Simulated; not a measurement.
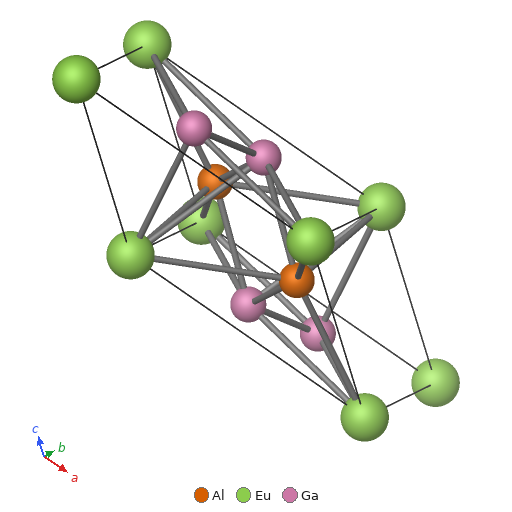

System: EuAl₂Ga₂, space group I4/mmm (No. 139). The picture shows the cell.

Starting cell:
```xyz
5
Lattice="-2.1393 2.1393 5.4469 2.1393 -2.1393 5.4469 2.1393 2.1393 -5.4469" Properties=species:S:1:pos:R:3 pbc="T T T"
Al    0.0000    2.1393    2.7234
Al    2.1393    0.0000    2.7234
Eu    0.0000    0.0000    0.0000
Ga    0.0000    0.0000    6.6885
Ga    0.0000    0.0000    4.2052
```

Input of one of the runs behind the figure:
```
crystal:
  lattice:
    - [-2.1392583574, 2.1392583574, 5.4468811532]
    - [2.1392583574, -2.1392583574, 5.4468811532]
    - [2.1392583574, 2.1392583574, -5.4468811532]
  atoms:
    - { symbol: Al, position: [0.75, 0.25, 0.5] }
    - { symbol: Al, position: [0.25, 0.75, 0.5] }
    - { symbol: Eu, position: [0.0, 0.0, 0.0] }
    - { symbol: Ga, position: [0.6139781955, 0.6139781955, 0.0] }
    - { symbol: Ga, position: [0.3860218045, 0.3860218045, 0.0] }
basis:
  ecutwfc: 500
  ecutrho_ratio: 4
kpoints:
  mp_grid: { grid: [10, 10, 10] }
hamiltonian:
  xc: r2scan
scf:
  occupations: { method: gaussian, width: 0.05 }
output:
  forces: true
  stress: true
  eigenvalues: true
```

Launched with:
```bash
dft run input.yaml --threads 4 --pin off --max-ram 7168MiB --backend cpu --events-out ev --progress --plain --runs-dir out
```

Method: plane-wave density functional theory, PAW datasets, Gaussian smearing 0.05 eV: magnetic starts at the geometry given; energies counted from the first row's state on a like mesh; signs (u up, d down) over the magnetic atoms in order. Level: r2SCAN, collinear spin.

- PAW set: soft_2
- wave cutoff: 500 eV
- k mesh of first row: 10×10×10

Key: 1 = ferromagnetic (signs u); 2 = no spin polarisation; 3 = small parallel starting moments (signs u).

Predict the energy relative to the first start of each magnetic start.

Among these starts the lowest are no. 1 and no. 3, which are equal within what the calculation resolves; no. 2 is 1494 meV/atom higher.

```
magnetic start  energy relative to the first start (meV/atom)  largest moment (μB)  pressure (GPa)
         no. 1                                              0                6.849            0.00
         no. 2                                           1494                0.000           -2.03
         no. 3                                              0                6.849            0.00
```

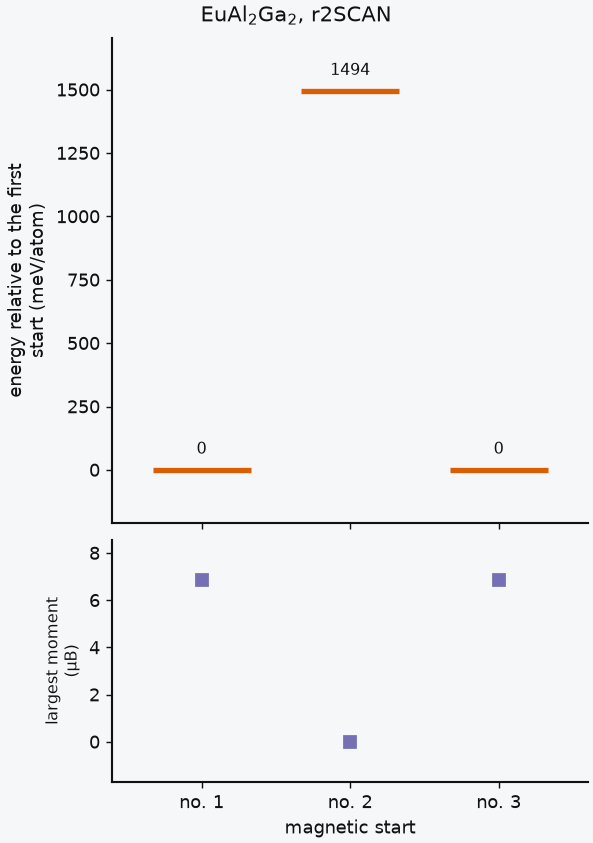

Wall times with 5 atoms in the input, where recorded: r2SCAN single point (2 runs), 50 to 90 s each; r2SCAN fixed-volume relaxation, 1.8 min. They ran on 4 threads of Arm Neoverse V2. This isn't a like-for-like benchmark. The hosts were shared, so the times are rough. The program was a development build.
